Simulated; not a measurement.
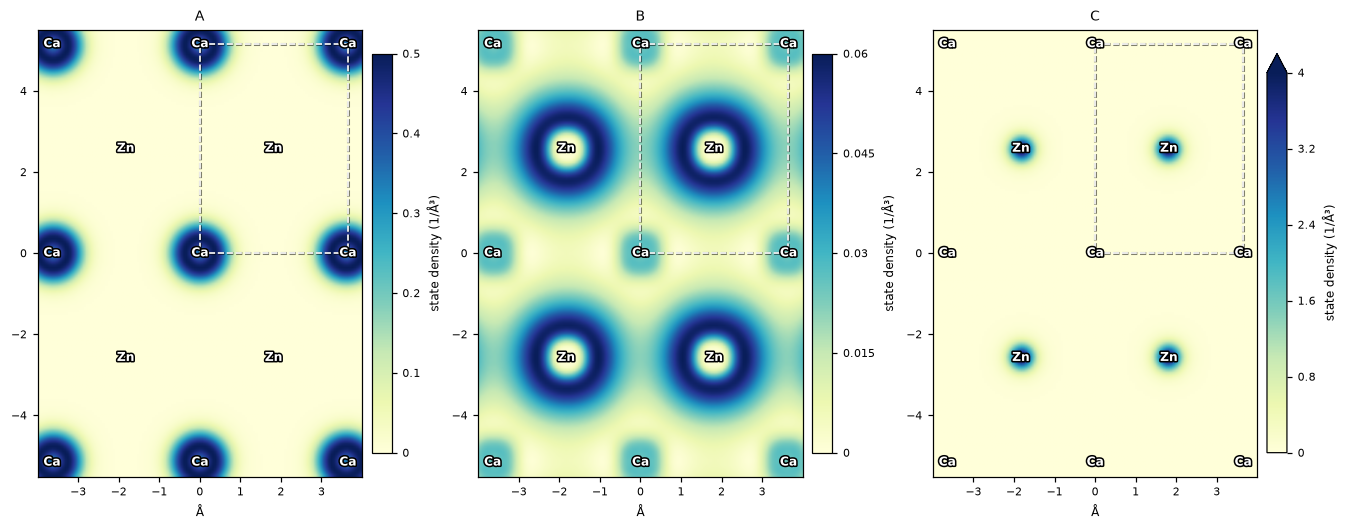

CaZn: densities of the states in three energy windows, on the (011) plane of the conventional cell.

Space group Pm-3m. The cell comes from a database of computed structures, not from a measurement.

Method: DFT r2SCAN, scalar-relativistic, plane waves, PAW.

The plotted fields are those of the smooth pseudo-waves, so they aren't physical inside the PAW spheres.

Match the panels to the energy ranges (zero at the Fermi level): −23.05 to −22.79 eV, −7.3 to −4.8 eV and −4.8 to −2.4 eV.

Answer. Panel A: −23.05 to −22.79 eV, a separate group of bands (semicore or deep states), mainly Ca 3p (over 95 %).
Panel B: −4.8 to −2.4 eV, the middle third of the occupied valence band, mainly Zn 4s (85 %) and Ca 4s (15 %).
Panel C: −7.3 to −4.8 eV, the lower third of the occupied valence band, mainly Zn 3d (95 %).
The characters are Löwdin shares on a minimal set of atomic orbitals.

Cost of the run: 12 s on 1 thread of Arm Neoverse N1, with other jobs on the host, peak memory 0.41 GiB.
